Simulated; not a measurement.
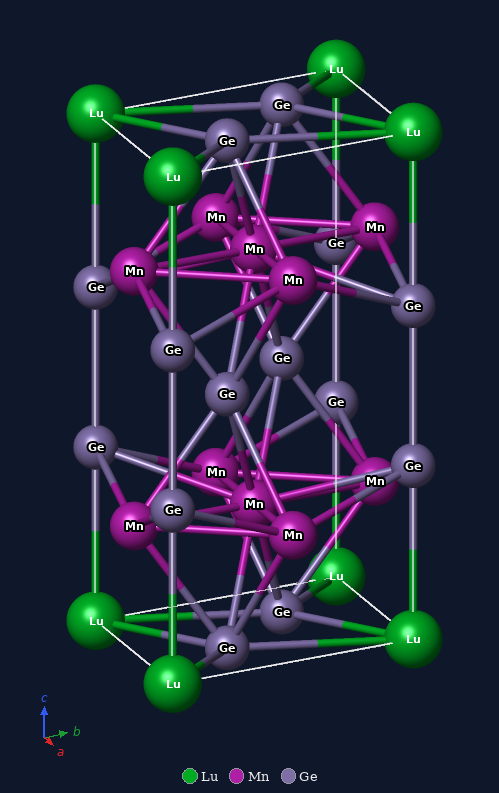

An orthographic ball-and-stick view of the structure, slightly off an axis. The lines enclose the simulation cell; boundary atoms appear with their images.

```yaml
crystal:
  lattice:
    - [5.19969, 0.00000, 0.00000]
    - [-2.59985, 4.50307, 0.00000]
    - [0.00000, 0.00000, 8.11610]
  atoms:
    - { symbol: Lu, position: [0.00000, 0.00000, 0.00000] }
    - { symbol: Mn, position: [0.50000, 0.00000, 0.24890] }
    - { symbol: Mn, position: [0.50000, 0.50000, 0.24890] }
    - { symbol: Mn, position: [0.00000, 0.50000, 0.24890] }
    - { symbol: Mn, position: [0.00000, 0.50000, 0.75110] }
    - { symbol: Mn, position: [0.50000, 0.50000, 0.75110] }
    - { symbol: Mn, position: [0.50000, 0.00000, 0.75110] }
    - { symbol: Ge, position: [0.33330, 0.66670, 0.50000] }
    - { symbol: Ge, position: [0.66660, 0.33330, 0.50000] }
    - { symbol: Ge, position: [0.33330, 0.66670, 0.00000] }
    - { symbol: Ge, position: [0.66660, 0.33330, 0.00000] }
    - { symbol: Ge, position: [0.00000, 0.00000, 0.34230] }
    - { symbol: Ge, position: [0.00000, 0.00000, 0.65770] }
```

Calculation details: DFT, PAW plane waves, PBE; a 420 eV plane-wave basis, k-points on a 5×5×3 grid, Fermi-Dirac smearing of 0.1 eV, collinear spins. The state is ferromagnetic.

Q: How charged are the atoms, by the Bader scheme?

A: Lu +1.50 e; Mn +0.19 e; Ge -0.70 to -0.23 e.

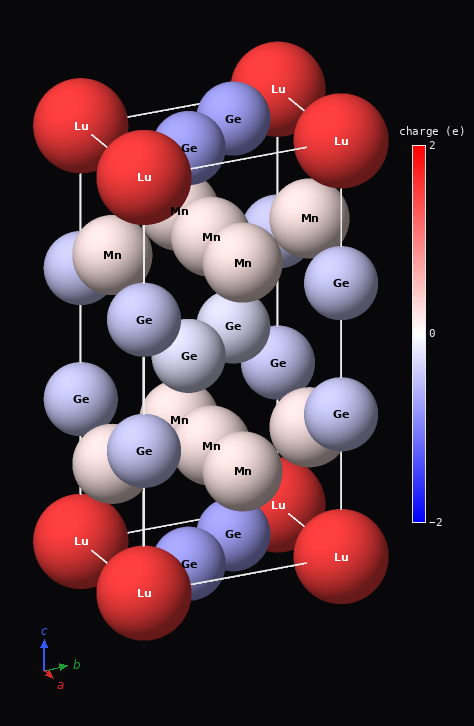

The atoms coloured by those charges.

Shown is a structure as deposited in the Crystallography Open Database, as it stood before any relaxation. A calculation with the program used it as input.

Time and hardware: the run behind this (13 atoms in its input) took 2.4 min of wall time on 2 threads (processor not recorded). The program was a development build.
